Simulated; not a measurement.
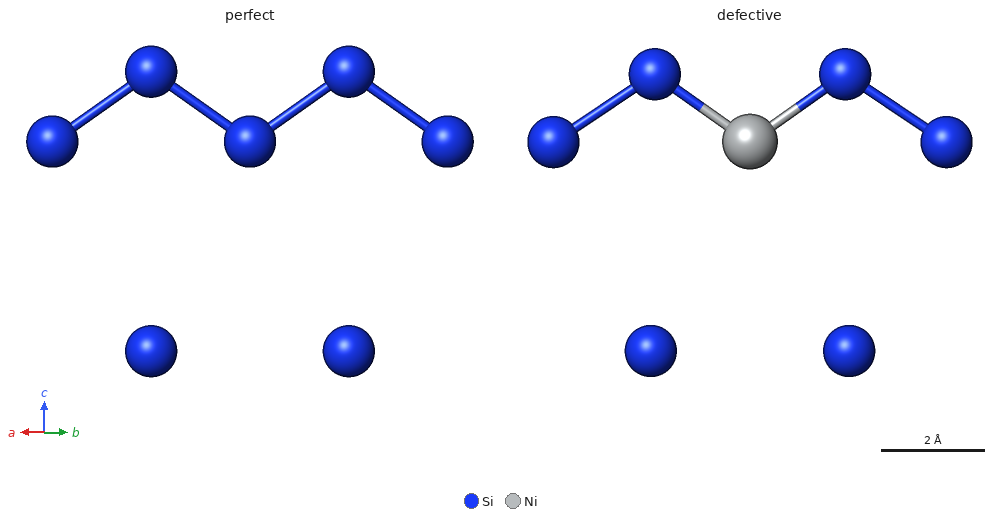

Left: perfect Si. Right: the same region with one point defect, after relaxing the atoms in a supercell of 32 sites. Style: ball-and-stick. Shown: the atoms within 5.4 Å of one point, in a slice 3.4 Å thick across the line of sight, along [110].

Computed with an electronic-structure code, DFT PBEsol, scalar-relativistic, plane waves, PAW. (plane-wave cutoff 420 eV; k-point mesh 3 × 3 × 3; occupations gaussian; smearing width 0.02 eV; collinear spin) The cell is small and the k-mesh coarse, so the numbers are rough. A uniform background neutralises the charged cell. The axes drawn are those of the host's conventional cell.

What kind of defect was made?

Answer. A silicon atom is replaced by nickel.

The charge state of the cell is +1.

What does the relaxation do around it?

Answer. In the host the Si atom has 4 Si at 2.35 Å; the Ni atom ends with 4 Si at 2.27 Å. Of the host's atoms, a silicon atom moves furthest from its site, by 0.09 Å.

Wall times with 32 atoms in the input, where recorded: PBEsol single point, 5.3 s; PBEsol relaxation, 99 s. They ran on 4 threads of Arm Neoverse V2. This isn't a like-for-like benchmark. The machines were shared, and the program was a development build.
